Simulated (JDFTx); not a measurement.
## LiBr: 7 runs along one coordinate

System: LiBr (Fm-3m, 2 atoms in the cell).
Method: Kohn-Sham DFT of a periodic cell, LDA, PseudoDojo-SR-LDA-0.4.1-standard, no spin polarisation (JDFTx 1.7.0 (patched build)).

The 7 runs differ only in the geometry, by an even scaling of the cell at fixed fractional positions. The structure derives from an entry of the Crystallography Open Database.

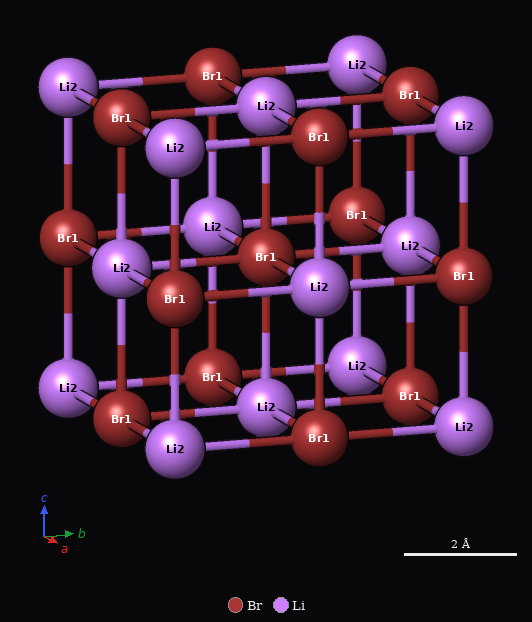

Figure 1. The structure of run 4 (ball-and-stick view of the cell 4 times as large as that of the calculation, set on its symmetry axes, seen slightly off an axis; atoms are numbered from 1 in the order of the input).

**Input of run 4**
```
lattice \
    0.0000000000     5.1979751647     5.1979751647 \
    5.1979751647     0.0000000000     5.1979751647 \
    5.1979751647     5.1979751647     0.0000000000
coords-type Lattice
ion Br     0.5000000000     0.5000000000     0.5000000000 1
ion Li     0.0000000000     0.0000000000     0.0000000000 1

ion-species pseudo/Br.upf
ion-species pseudo/Li.upf
elec-cutoff 37 296
elec-ex-corr lda-PW
kpoint-folding 8 8 8
elec-smearing Fermi 0.0018374661
elec-n-bands 10
electronic-SCF nIterations 100 energyDiffThreshold 1e-09
electronic-minimize nIterations 30 energyDiffThreshold 1e-7
forces-output-coords Cartesian

dump-name run.$VAR
dump End Ecomponents EigStats BandEigs Kpoints Forces Stress
```

Command:
```bash
jdftx -c 2 -i LiBr.in -o LiBr.out
```

Lattice vectors (Å) and fractional positions of run 4:
```
   0.000000    2.750650    2.750650
   2.750650    0.000000    2.750650
   2.750650    2.750650    0.000000
Br  0.500000  0.500000  0.500000
Li  0.000000  0.000000  0.000000
```

Run 2 differs from it as follows:
```diff
-    0.0000000000     5.1979751647     5.1979751647 \
-    5.1979751647     0.0000000000     5.1979751647 \
-    5.1979751647     5.1979751647     0.0000000000
+    0.0000000000     5.1277236453     5.1277236453 \
+    5.1277236453     0.0000000000     5.1277236453 \
+    5.1277236453     5.1277236453     0.0000000000
```

**Results, with one run withheld**

| run | volume per atom (Å³) | free energy per atom, from the lowest run given (meV) | pressure (GPa) | gap on the mesh (eV) |
| --- | --- | --- | --- | --- |
| 1 | 19.563 | 0.00 | −1.36 | 4.93 |
| 2 | 19.979 | ? | ? | ? |
| 3 | 20.395 | 9.77 | −2.38 | 4.73 |
| 4 | 20.812 | 16.50 | −2.81 | 4.64 |
| 5 | 21.228 | 24.28 | −3.19 | 4.56 |
| 6 | 21.644 | 32.98 | −3.52 | 4.48 |
| 7 | 22.060 | 42.50 | −3.82 | 4.41 |

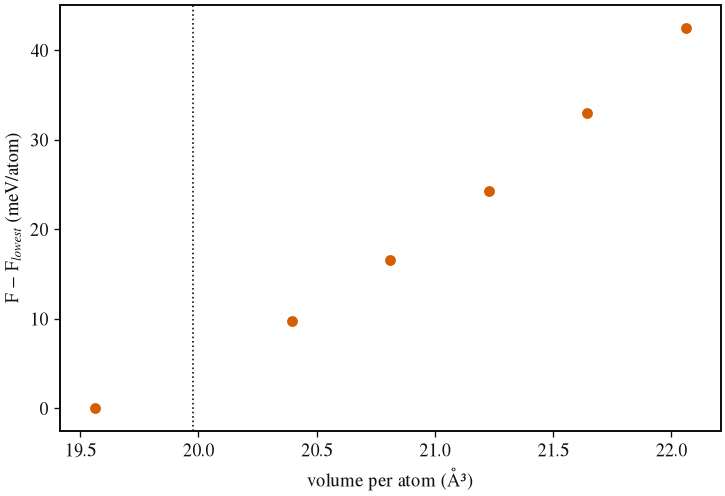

Figure 2. Free energy per atom of the runs given; the dotted line marks run 2.

What should run 2 give?

A cubic polynomial in V^(−2/3) (the Birch–Murnaghan form), fitted to the 6 runs given, misses them by at most 0.01 meV per atom. With x = V^(−2/3) − 0.13170 Å⁻², it reads F = 18.481 − 4321.1 x + 2.0705e+05 x² + 2.5481e+05 x³ (meV per atom). At run 2 it gives 4.22 meV per atom, and the run itself gives 4.22. The slope of the fit gives a pressure −dF/dV of −1.89 GPa there, and the run prints −1.90 GPa. The fit has no minimum inside this range. The gap on the mesh goes, without turning, from 4.93 eV in run 1 to 4.41 eV in run 7; run 2 has 4.83 eV. These are gaps of this functional on this mesh, which can miss the band edges; they aren't the measured gap.

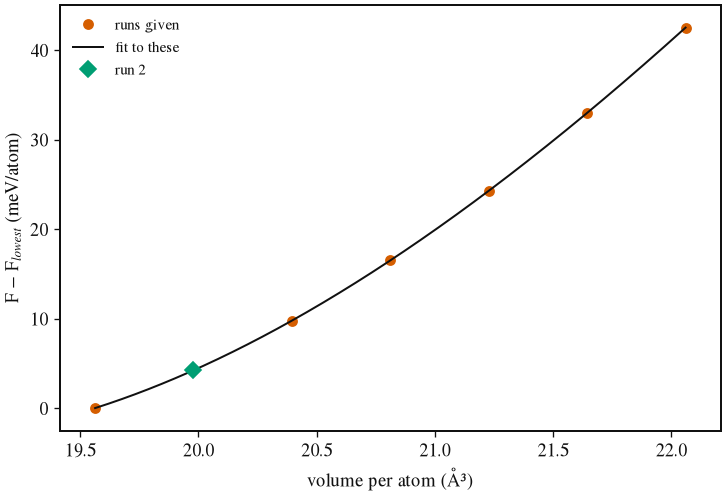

Figure 3. The fit and the withheld run.

**Some lines of the output (run 2)**
```
[...]
unit cell volume = 269.652
     Etot =      -20.8673755584275469
        F =      -20.8673755584275469
	HOMO-LUMO gap: +0.177408
	Optical gap  : +0.177408 at state 0 ( [ +0.000000 +0.000000 +0.000000 ] spin 0 )
```

Time and hardware: 7 timed runs behind this (LDA equation of state; inputs of 2 atoms) took 22 to 35 s of wall time each (median 34 s), on 2 threads of Arm Neoverse V1. The hosts were shared with other jobs.
